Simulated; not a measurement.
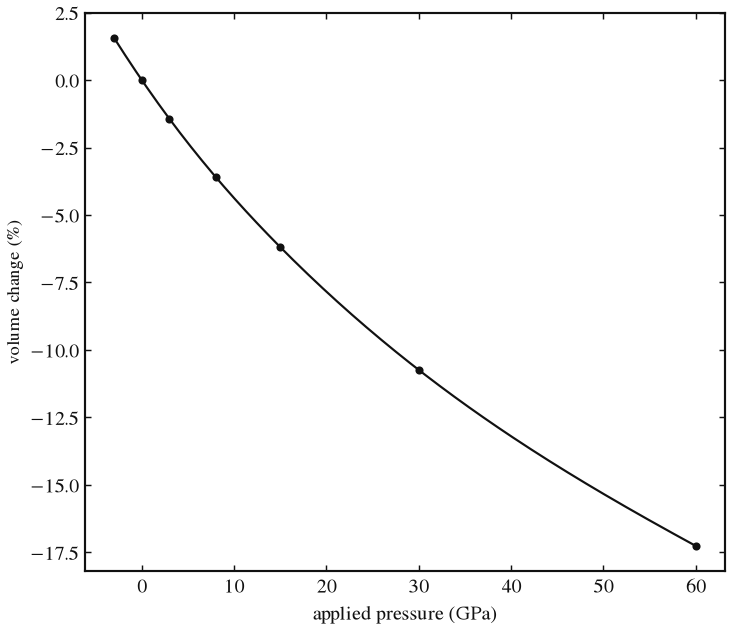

The plot gives the computed volume change against applied pressure for Ni₂Ge, space group P6_3/mmc (No. 194).

Starting cell:
```
Ni Ge
1.0
     3.97200    0.00000    0.00000
    -1.98600    3.43980    0.00000
     0.00000    0.00000    5.01410
Ni Ge
4 2
Direct
  0.66667 0.33333 0.25000
  0.33333 0.66667 0.75000
  0.00000 0.00000 0.00000
  0.00000 0.00000 0.50000
  0.66667 0.33333 0.75000
  0.33333 0.66667 0.25000
```

Method: volume, enthalpy and cell of a crystal along a series of hydrostatic pressures at zero temperature, keeping its symmetry; changes are against the given cell; the k mesh follows the cell and the gap; plane waves with PAW datasets, Γ-centred k mesh; energies extrapolated to zero smearing. Level: PBEsol, no spin polarisation.

wave cutoff 420 eV; occupations Gaussian; k mesh at zero pressure 12×12×8; smearing width at zero pressure 0.1 eV.

From this curve and the settings, what does the calculation give for the change of a, change of c and enthalpy change at the same points?

The change of a falls from 0.45 % at applied pressure −3 GPa to −5.57 % at 60 GPa. The change of c falls from 0.65 % at applied pressure −3 GPa to −7.22 % at 60 GPa. The enthalpy change rises from −0.22 eV/atom at applied pressure −3 GPa to 3.84 eV/atom at 60 GPa.

```csv
applied pressure (GPa),change of a (%),change of c (%),enthalpy change (eV/atom)
-3,0.45,0.65,-0.22
0,0.00,0.00,0.00
3,-0.44,-0.57,0.21
8,-1.07,-1.50,0.56
15,-1.87,-2.58,1.03
30,-3.33,-4.48,2.01
60,-5.57,-7.22,3.84
```

Keep in mind: no spin polarisation, a magnetic state may lie lower.

Time and hardware: 7 timed runs behind this (inputs of 6 atoms) took 45 s to 2.5 min of wall time each (median 1.7 min), on 1 to 2 threads of Arm Neoverse V2 or Intel Xeon Platinum 8259CL (Skylake/Cascade Lake). For example: PBEsol cell relaxation, 45 s on 2 threads. Launch command of the longest: `dft run input.yaml --threads 1 --pin off --max-ram 2560MiB --backend cpu --events-out ev --progress --plain --runs-dir out`. The hosts were shared, and the program was a development build.
